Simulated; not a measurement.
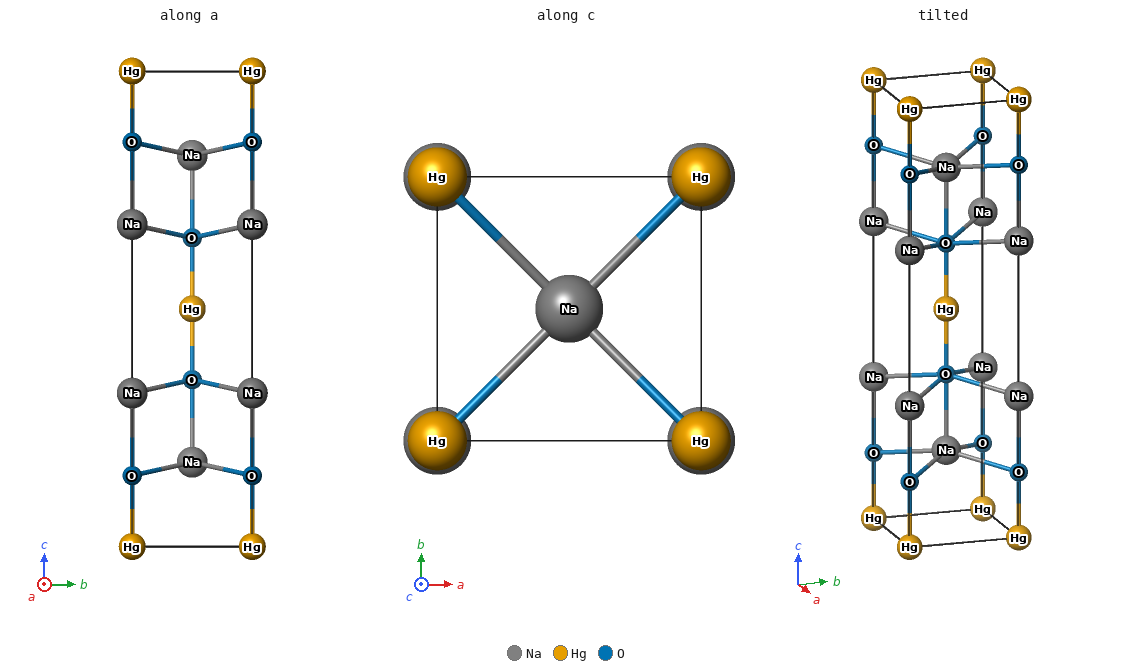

The image is a ball-and-stick drawing of a crystal, viewed along the a axis, along the c axis and slightly off an axis. The frame is the conventional unit cell; atoms at its boundary are shown with their periodic copies.

Treated as bonds: Hg–O up to 2.46 Å, Na–O up to 2.86 Å (cut-off distances).

Q: Read off the composition.

A: Na2HgO2. The cell holds 4 Na, 2 Hg, 4 O, counting shared atoms by their share.

Q: Give the crystal system and centring.

A: Body-centred tetragonal.

Q: What is the Hermann-Mauguin symbol of the space group?

A: I4/mmm (No. 139), with Na on 4e, Hg on 2a and O on 4e.

Q: How many neighbours does Hg have, and of what kind?

A: Two O in a linear arrangement.

Q: What lies around Na?

A: Each Na has five O in a distorted square pyramidal arrangement.

The structure was taken from a structure as deposited in the Crystallography Open Database. Relaxation method: DFT, LDA, plane waves, PAW.
